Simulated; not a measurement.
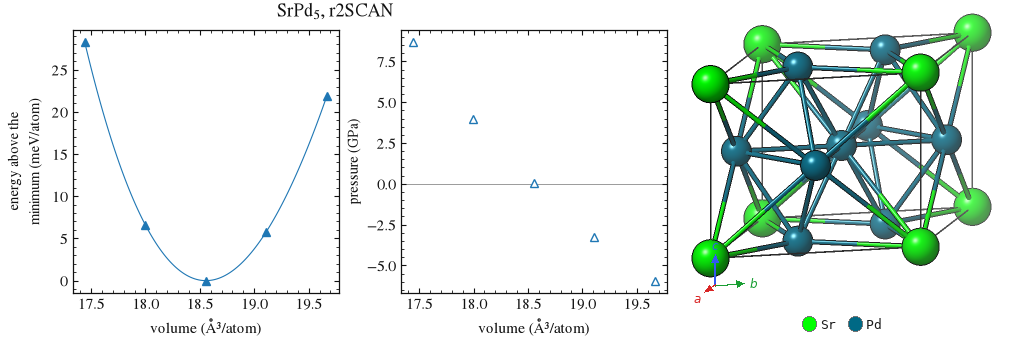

The figure shows the energy above the minimum and pressure against volume for SrPd₅, space group P6/mmm (No. 191). The conventional cell is drawn beside the plot.

Cell as given: a = 5.414 Å, b = 5.414 Å, c = 4.385 Å, α = 90.00°, β = 90.00°, γ = 120.00°; 6 atoms.

Method: third-order Birch-Murnaghan fit to density functional energies at scaled volumes of the given relaxed cell, shape and atoms relaxed at each volume (as far as symmetry leaves them free); energies count from the fitted minimum; plane waves with PAW datasets, Γ-centred k mesh. Level: r2SCAN, no spin polarisation.

- wave cutoff: 500 eV
- k mesh: 12×12×8
- occupations: Gaussian
- smearing width: 0.1 eV

### Give the fitted equation-of-state parameters.

A third-order Birch–Murnaghan fit gives V0 = 18.56 Å³/atom, B0 = 119 GPa and B′ = 5.3.

### How does the pressure vary with volume?

It falls from 8.70 GPa at volume 17.441 Å³/atom to −5.93 GPa at 19.668 Å³/atom, and changes sign near 18.56 Å³/atom.

### Is there a gap?

No, the levels on the k mesh show a metal at every point.

Wall-clock times with 6 atoms in the input, where recorded: r2SCAN fixed-volume relaxation (4 runs), 2.5 to 2.9 min each; r2SCAN cell relaxation, 3.5 min. They ran on one thread of Intel Xeon Platinum 8488C (Sapphire Rapids). Each time covers all that its run computed. The hosts were shared with other jobs. The program was a development build.
